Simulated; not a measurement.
System: Li₂ZrN₂, space group P-3m1 (No. 164), 5 atoms in the cell.

```xyz
5
Lattice="3.2789 0.0000 0.0000 -1.6394 2.8396 0.0000 0.0000 0.0000 5.4280" Properties=species:S:1:pos:R:3 pbc="T T T"
Li    1.6394    0.9465    2.0855
Li    0.0000    1.8930    3.3425
Zr    0.0000    0.0000    0.0000
N     1.6394    0.9465    4.2174
N     0.0000    1.8930    1.2106
```

Level of theory: DFT r2SCAN, scalar-relativistic, plane waves, PAW, no spin polarisation, 9×9×6 k mesh, 500 eV cutoff, Gaussian smearing of 0.02 eV.

Predict the main features of the band structure. The path is Γ–M–K–Γ–A–L–H–A|L–M|H–K.

The bands leave a gap. The gap along this path is 2.12 eV and indirect, from the valence-band top at Γ to the conduction-band bottom at L; the smallest direct gap is 2.80 eV, at L. Two bands meet at the valence-band top at Γ: it is doubly degenerate (spin aside). The top valence band spans 2.0 eV and the lowest conduction band 1.9 eV. The direct gaps are 3.48 eV at A, 4.70 eV at K and 6.02 eV at H.

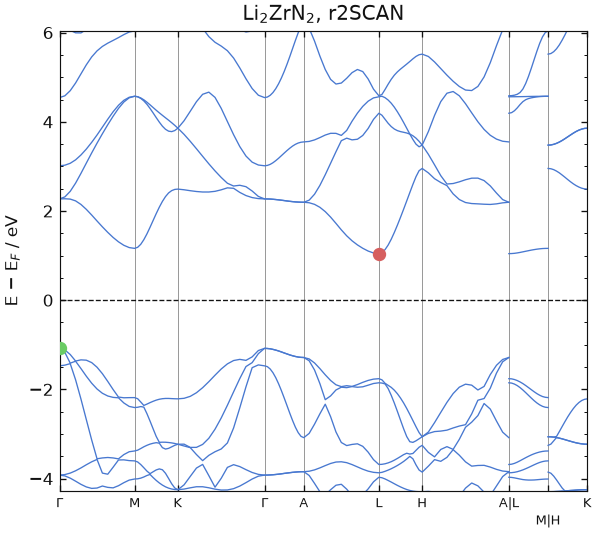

Band structure. Energies are counted from the Fermi level.

Run time: the r2SCAN single point behind this (5 atoms in its input) took 39 s of wall time on one thread of AMD EPYC 9R14 (Zen 4). Launch command: `dft run input.yaml --threads 1 --pin off --max-ram 2560MiB --backend cpu --events-out ev --progress --plain --runs-dir out`. The host was shared, so the time is rough. The program was a development build.
